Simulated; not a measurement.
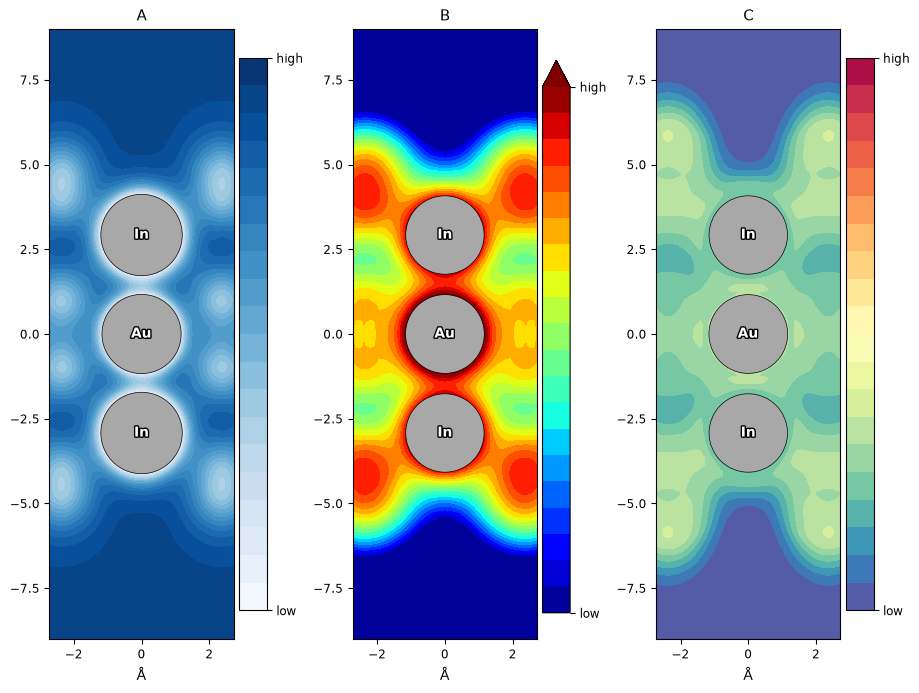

In2Au (slab): 3 fields on the (100) plane of the calculation cell, a cut from vacuum to vacuum, with unlabelled colour scales. Grey discs cover the atomic cores.

Computed without spin polarisation.

All numbers below come from DFT PBE, scalar-relativistic, plane waves, PAW.

```xyz
9
Lattice="4.7339 0.0000 0.0000 -2.3669 4.0997 0.0000 0.0000 0.0000 24.6630" Properties=species:S:1:pos:R:3 pbc="T T T"
In    0.0000    0.0000    7.5197
Au    2.3670    1.3665    8.4641
In    0.0000    2.7331    9.4106
In    2.3670    1.3665   11.3511
Au    0.0000    2.7331   12.3315
In    0.0000    0.0000   13.3118
In    0.0000    2.7331   15.2523
Au    0.0000    0.0000   16.1989
In    2.3670    1.3665   17.1432
```

Q: Match the panels to the quantities (electron localisation function, electrostatic potential energy of an electron and valence pseudo-density).

A: Panel A: electrostatic potential energy of an electron (low next to the atoms, rising into the space between them). Panel B: valence pseudo-density. Panel C: electron localisation function.

Run time: the PBE relaxation behind this (9 atoms in its input) needed 44 s of wall time on 4 threads of Arm Neoverse V2, with a peak memory of 1.3 GiB. The command was `dft run input.yaml --threads 4 --pin off --max-ram 10240MiB --backend cpu --events-out ev --progress --plain --runs-dir out`. The host was shared with other jobs. The program was a development build.
